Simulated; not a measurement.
Consider PbI2.

Input

```
crystal:
  lattice:
    - [4.557, 0.0, 0.0]
    - [-2.2785, 3.946477765, 0.0]
    - [0.0, 0.0, 13.958]
  atoms:
    - { symbol: Pb, position: [0.3333333333, 0.6666666667, 0.0] }
    - { symbol: Pb, position: [0.6666666667, 0.3333333333, 0.5] }
    - { symbol: I, position: [0.3333333333, 0.6666666667, 0.367] }
    - { symbol: I, position: [0.6666666667, 0.3333333333, 0.867] }
    - { symbol: I, position: [0.0, 0.0, 0.633] }
    - { symbol: I, position: [0.0, 0.0, 0.133] }
basis:
  ecutwfc: 420
kpoints:
  mp_grid: { grid: [9, 9, 2] }
hamiltonian:
  xc: pbe
scf:
  occupations: { method: gaussian, width: 0.02 }
output:
  forces: true
  stress: true
  eigenvalues: true
  write_density: true
  write_potential: true
  elf: true
  volumetric_format: npy
relax:
  adjacent_minimum: "off"
  f_tol: 0.005
  max_steps: 80
  cell: { stress_tol: 0.05 }
```

Run with:

```sh
dft run input.yaml --threads 8 --pin off --max-ram 22528MiB --backend cpu --events-out ev --progress --plain --runs-dir out
```

Below, planes, directions and counts refer to the conventional cell (a = 4.68 Å, b = 4.68 Å, c = 15.41 Å, α = 90.00°, β = 90.00°, γ = 120.00°).

The fields are those of the relaxed geometry.

Space group P6₃mc.

Computed with DFT PBE, scalar-relativistic, plane waves, PAW.

Q: What can the converged valence pseudo-density and electron localisation function tell about the bonding?

A: Pb–I (3.28 Å): the density is about 0.19 e/Å³ at the midpoint; the ELF is about 0.35 at the midpoint and 0.25 at its lowest between the atoms.

Q: Metal or insulator at this level of theory?

A: It is gapped, with a Kohn–Sham gap of 2.4 eV at the computed k-points (the band edges may lie off the mesh, which would make the gap smaller).

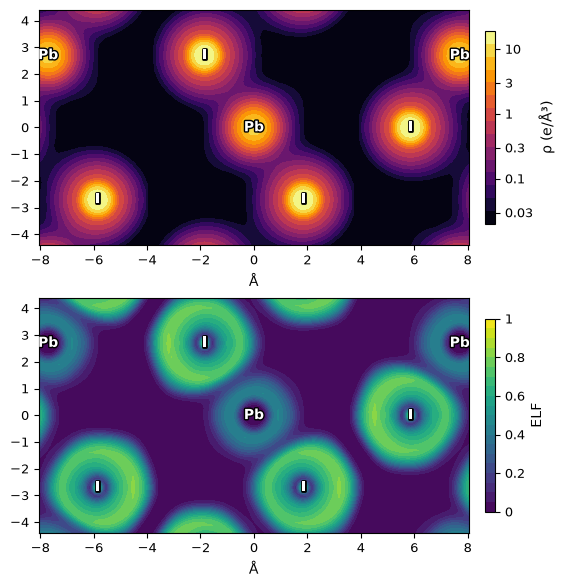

Computed valence pseudo-density and electron localisation function on the (110) plane of the conventional cell, in this order. 

In a PAW calculation such maps are meaningful between the atoms, not at the nuclei.

Run time: a run of the PBE cell relaxation behind this (6 atoms in its input) needed 46 s (wall time) on 8 threads of Intel Xeon at 2.7 GHz, with a peak memory of 1.2 GiB. The host was shared, and the program was a development build.
